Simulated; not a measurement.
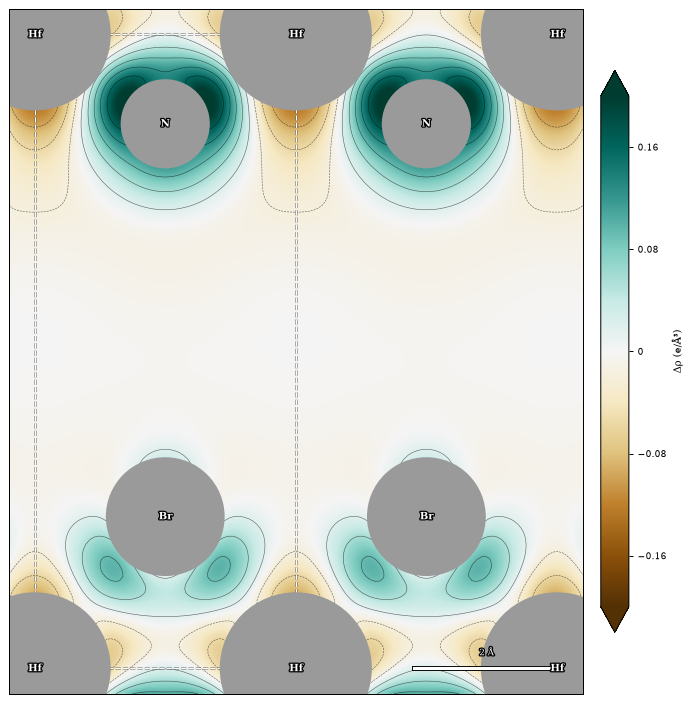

Figure 1: HfBrN. Bonding charge density, ρ(crystal) − Σ ρ(neutral atoms): a map on the (010) plane of the conventional cell, with grey discs over the atomic cores. Cores are masked to 1.0 Å (Hf), 0.8 Å (Br) and 0.6 Å (N).

Space group Pmmn; not relaxed (largest force 0.5 eV/Å).

All numbers below come from an electronic-structure code, DFT r2SCAN, scalar-relativistic, plane waves, PAW.

In a PAW calculation such maps are meaningful between the atoms, not at the nuclei.

```
Hf Br N
1.0
     3.56090    0.00000    0.00000
     0.00000    4.11650    0.00000
     0.00000    0.00000    8.64400
Hf Br N
2 2 2
Direct
  0.00000 0.50000 0.10000
  0.50000 0.00000 0.90000
  0.50000 0.50000 0.33930
  0.00000 0.00000 0.66070
  0.50000 0.50000 0.95900
  0.00000 0.00000 0.04100
```

What does the deformation density say about the bonding?

Hf–N (2.12 Å): Δρ is +0.08 e/Å³ at the midpoint (close to a masked core, so read it with care).
- Br–Hf (2.73 Å): Δρ is +0.05 e/Å³ at the midpoint.
- Hf–Hf (3.22 Å): Δρ is −0.006 e/Å³ at the midpoint (this contact isn't in the plane drawn).
- Over the whole cell, outside the masked cores, the largest gain lies at the edge of the masked core of N, and the largest loss lies at the edge of the masked core of Hf.
- The rearranged charge, half the integral of |Δρ|, is about 0.31 e an atom.
- Bader charges: Hf +2.42, Br −0.66 and N −1.76 e.

Metal or insulator at this level?

It is gapped, with a Kohn–Sham gap of 2.5 eV at the computed k-points.

Run time: the run behind this (6 atoms in its input) took 97 s (wall time) on 2 threads of Arm Neoverse N1, with a peak memory of 0.8 GiB. The command was `dft run input.yaml --threads 2 --pin off --max-ram 4096MiB --backend cpu --events-out ev --progress --plain --runs-dir out`. The host was shared with other jobs. The program was a development build.
